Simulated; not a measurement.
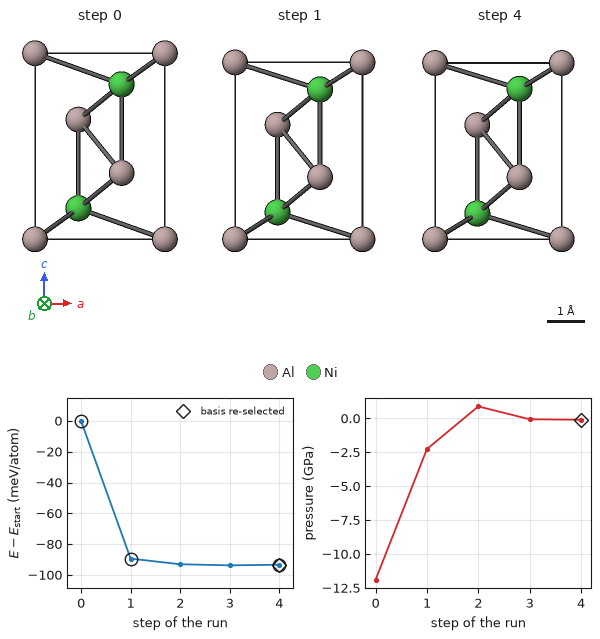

Frames of a relaxation of a crystal of Al3Ni2 (a generated structure, set up in P-3m1) (coarse preliminary run), marked on the history of the run. A ball-and-stick model of the cell of the calculation, seen along the b axis.

Case: Ga → Al, Pt → Ni on all its sites, cell and atoms relaxed.

These are results of an electronic-structure code, DFT r2SCAN, scalar-relativistic, plane waves, PAW, not measurements. (plane-wave cutoff 500 eV; k-point mesh 6 × 6 × 4; occupations gaussian; smearing width 0.1 eV; no spin polarisation; cell and atoms relaxed; force threshold 0.05 eV/Å; at most 60 steps)

Question: What happens along the run?

Answer: The energy falls by 93.3 meV per atom in 3 accepted moves (4 points after the start). Largest force component: 0.97 eV/Å at the start, 0.0089 eV/Å at the end. The pressure goes from −11.90 to −0.10 GPa. The SCF was repeated once at an unchanged geometry on a basis and grid sized afresh for the cell, which shifted the energy by 0.4 meV per atom at most. The largest moves relative to the cell, 0.099 Å, are those of Ni atoms. By element the largest moves are Ni 0.099 Å, Al 0.022 Å. The drawn cell changes as follows: a = b 4.118 → 4.017 Å (−2.4 %), c 5.111 → 4.843 Å (−5.2 %); the volume changes by −9.8 %. Near-neighbour distances that change, for instance: Al–Ni 2.675 → 2.414 Å, Ni–Ni 2.926 → 2.719 Å, Al–Ni 2.526 → 2.425 Å, Al–Al 2.793 → 2.727 Å. Among the angles between lasting bonds that change: Ni–Al–Ni 109.2° → 111.8°, Ni–Al–Ni 70.8° → 68.2°. The space group stays P-3m1 (No. 164). Energy changes below include the shifts from bases selected anew. From step 0 to 1: Ni atoms move most (0.07 Å), volume −8.4 %, energy −89.4 meV per atom. From step 1 to 4: Ni atoms move most (0.03 Å), volume −1.5 %, energy −4.0 meV per atom.

```json
{"step": "0", "E − E(0), meV/atom": "0.00", "largest force component, eV/Å": "0.9741", "pressure, GPa": "-11.90", "volume, Å³/atom": "15.008", "note": ""}
{"step": "1", "E − E(0), meV/atom": "-89.40", "largest force component, eV/Å": "0.4305", "pressure, GPa": "-2.26", "volume, Å³/atom": "13.746", "note": ""}
{"step": "2", "E − E(0), meV/atom": "-93.04", "largest force component, eV/Å": "0.1983", "pressure, GPa": "0.88", "volume, Å³/atom": "13.463", "note": ""}
{"step": "3", "E − E(0), meV/atom": "-93.76", "largest force component, eV/Å": "0.0087", "pressure, GPa": "-0.06", "volume, Å³/atom": "13.538", "note": ""}
{"step": "4", "E − E(0), meV/atom": "-93.35", "largest force component, eV/Å": "0.0089", "pressure, GPa": "-0.10", "volume, Å³/atom": "13.538", "note": "same geometry, new basis"}
```

Limits of the set-up: an element that often carries a moment was run without spin polarisation.

Time and hardware: the r2SCAN cell relaxation behind this (5 atoms in its input) took 53 s on one thread of Arm Neoverse V1, with a peak memory of 0.55 GiB. Launch command: `dft run input.yaml --threads 1 --pin off --max-ram 2560MiB --backend cpu --events-out ev --progress --plain --runs-dir out`. The host was shared, and the program was a development build.
